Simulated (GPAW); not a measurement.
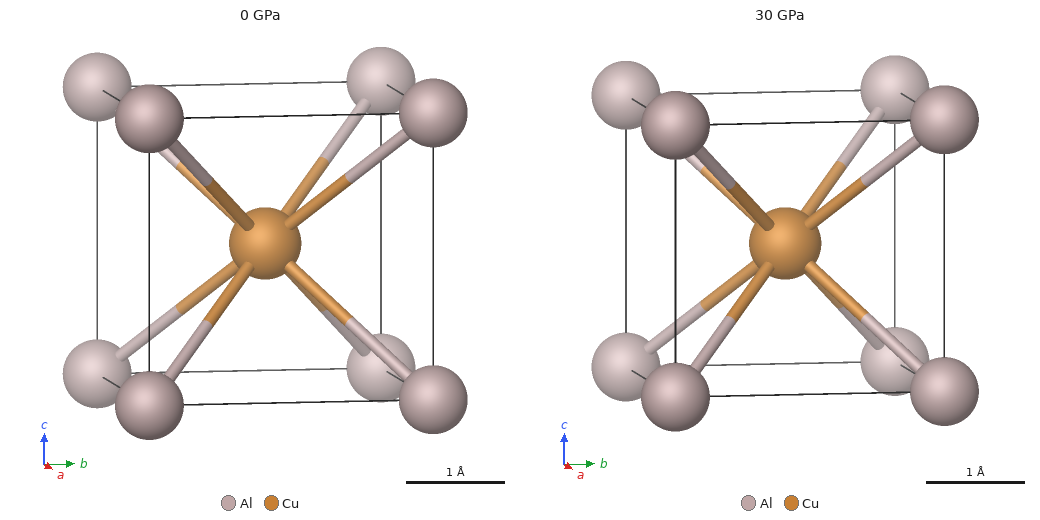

AlCu, caesium chloride (CsCl, B2) type, space group Pm-3m (No. 221), relaxed (cell and atoms) under a series of hydrostatic pressures; the conventional cell is drawn at the lowest and the highest, to one scale (sticks follow a distance rule). The start was a structure listed in the Materials Project. It needn't be the stable form of this composition.

Alike in all runs: GPAW 26.7.0; functional PBEsol; potentials PAW data sets generated in the run's folder for this functional; cutoff 600 eV; k mesh 9 × 9 × 9 on the run's cell of 2 atoms; occupations fermi-dirac, width 0.05 eV; no spin polarisation; no spin-orbit coupling.

| pressure (GPa) | volume (Å³/atom) | a (Å) |
| --- | --- | --- |
| 0.2 | 13.009 | 2.963 |
| 2.0 | 12.829 | 2.949 |
| 4.9 | 12.563 | 2.929 |
| 9.8 | ? | ? |
| 20.0 | 11.557 | 2.849 |
| 30.0 | 11.074 | 2.808 |

**Fit a third-order Birch-Murnaghan equation to the rows given and use it to fill in the volume that is left out.**

The fit gives V0 = 13.02 Å³/atom, B0 = 126 GPa and B0′ = 4.7, which puts the volume at 9.8 GPa at 12.19 Å³/atom. The run gave volume 12.185 Å³/atom; a 2.899 Å.

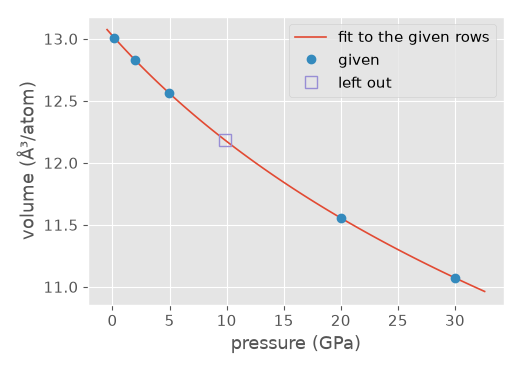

Volume against pressure, with the fit. The structure was kept in its own symmetry, so a change to another phase within this range wouldn't be seen.

Caveat: the grids may change between steps.

Timing: 6 timed runs behind this (PBEsol cell relaxation; inputs of 2 atoms) took 45 to 70 s of wall time each (median 54 s), on one thread of AMD EPYC 7R43 (Zen 3). The hosts were shared with other jobs.
